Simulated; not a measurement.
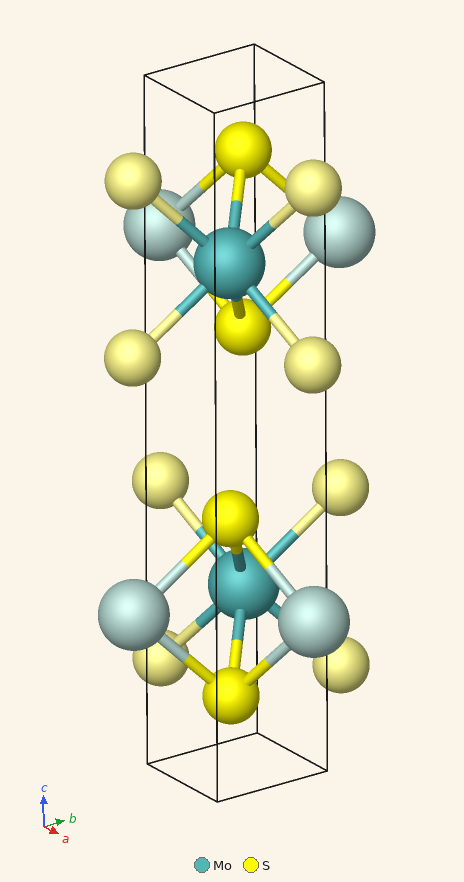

Crystal structure, ball-and-stick style, seen slightly off an axis. Lines trace the edges of the unit cell. Every bond is drawn to its end, so some atoms lie outside the box, in fainter colours.

MoS$_{2}$, a = 3.17 Å, b = 3.12 Å, c = 12.16 Å, α = 90.05°, β = 90.65°, γ = 120.14°.

Electronic-structure method: DFT PBE+D3(BJ), scalar-relativistic, plane waves, PAW. Parameters: a 420 eV plane-wave basis, a 12×12×2 grid in reciprocal space, Gaussian smearing of 0.05 eV, no spin polarisation.

What is the band gap, if any?

A semiconductor at this level, with a gap of 0.81 eV on the k-mesh (the true edges may lie between mesh points, so the gap can be somewhat smaller).

Under what pressure is the structure?

The computed pressure is 1.2 GPa (compressed: it would expand). The stress isn't hydrostatic: its largest component is 2.8 GPa in size.

The structure was taken from a structure as deposited in the Crystallography Open Database. The cell was then strained or its atoms displaced on purpose. The program was used for an electronic-structure calculation on it.

At this level of theory the run's own cell isn't at rest (forces up to 0.9 eV/Å), so its distances can differ from those at equilibrium, the more so the softer the solid.

Cost: the PBE+D3(BJ) single point behind this (6 atoms in its input) took 17 s on 2 threads of Intel Xeon Platinum 8375C (Ice Lake), with a peak memory of 0.66 GiB. Launch command: `dft run input.yaml --threads 2 --pin off --max-ram 5120MiB --backend cpu --events-out ev --progress --plain --runs-dir out`. The host was shared, so the time is rough. The program was a development build.
